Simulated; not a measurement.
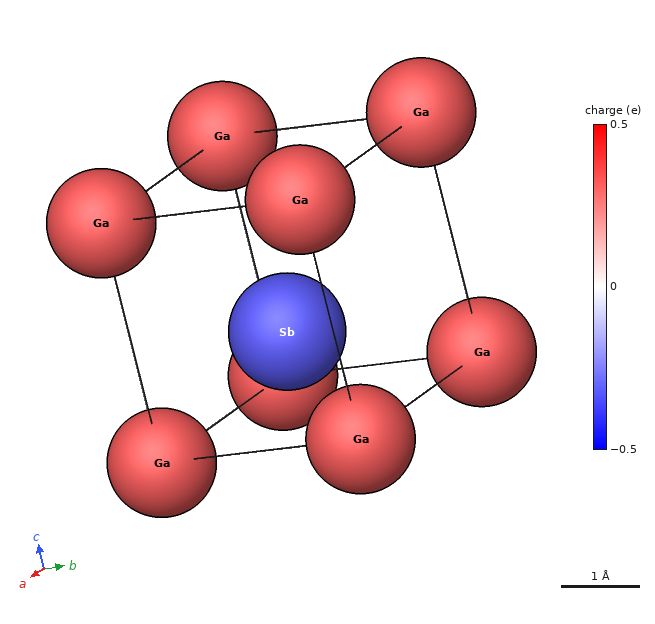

This spheres-only model is shown slightly off an axis. The lines enclose the simulation cell; boundary atoms appear with their images. The atoms of this GaSb cell are coloured by their Bader charge.

Electronic-structure method: unnamed code, DFT PBEsol, scalar-relativistic, plane waves, PAW. Parameters: a 420 eV plane-wave basis, 12×12×12 k-mesh, Gaussian smearing of 0.1 eV, no spin polarisation.

**What charges do the elements carry?**

Most positive: Ga; most negative: Sb. Charges: about Ga +0.3 e; Sb -0.3 e.

The structure comes from a structure as deposited in the Crystallography Open Database. Earlier steps of the study may have refined or changed the cell and positions. A calculation with the program used it as input.

Timing: a run of the PBEsol single point behind this (2 atoms in its input) took 30 s of wall time on one thread of Intel Xeon Platinum 8488C (Sapphire Rapids), with a peak memory of 0.45 GiB. The host was shared with other jobs. The program was a development build.
